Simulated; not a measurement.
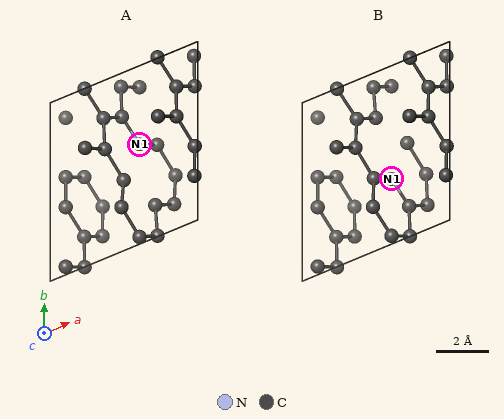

The two relaxed end points of a path for a defect cell of composition C30N (31 atoms in the cell). The picture is a ball-and-stick view of the reduced simulation cell (origin moved), seen along the c axis. The moving atom is ringed, with any periodic copies. Lengths and directions refer to the drawn axes. Bonds to atoms that aren't drawn are left out.

The calculation used DFT PBE+D3(BJ), scalar-relativistic, plane waves, PAW.

Run with plane-wave cutoff 420 eV; k-point mesh 4 × 4 × 4; Gaussian smearing 0.1 eV; 5 movable images; climbing image.

### What barrier does the band find between them, and by what path?

The barrier is about 4.39 eV in both directions, with image 3 at the top; the ends have the same energy. The N atom travels furthest, 1.66 Å from end to end, along [0 −1 1], on a straight line. At the highest image its nearest neighbour (C) is 1.82 Å away, against 1.34 Å at the start, and the surrounding atoms stand up to 0.21 Å off the mean of their end positions. Breaking: 2 C–N (1.34 → 2.54 Å). Forming: 2 C–N (2.54 → 1.34 Å). The band converged in 7 iterations. The largest component of the band force went from 3.9 to 0.028 eV/Å. The climbing image converged on the top of the path. Its curvatures weren't checked.

Energies of the converged images:

```csv
image,path (Å),E (eV)
0,0.00,0.000
1,0.38,0.619
2,0.75,2.997
3,1.13,4.391
4,1.51,2.997
5,1.88,0.619
6,2.26,0.000
```

The geometry at the top of the path:

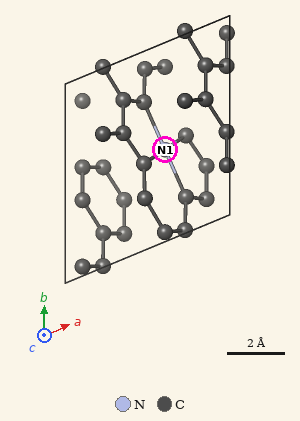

Limits of the set-up: the cell has an odd number of electrons but was run without spin polarisation; the periodic images lie only 7.1 Å apart, so the values are limited by the cell's size.

The run took 9.1 min on 4 threads of AMD EPYC 9R45 96-Core Processor (Zen 5) (shared host), peak memory 4.2 GiB.
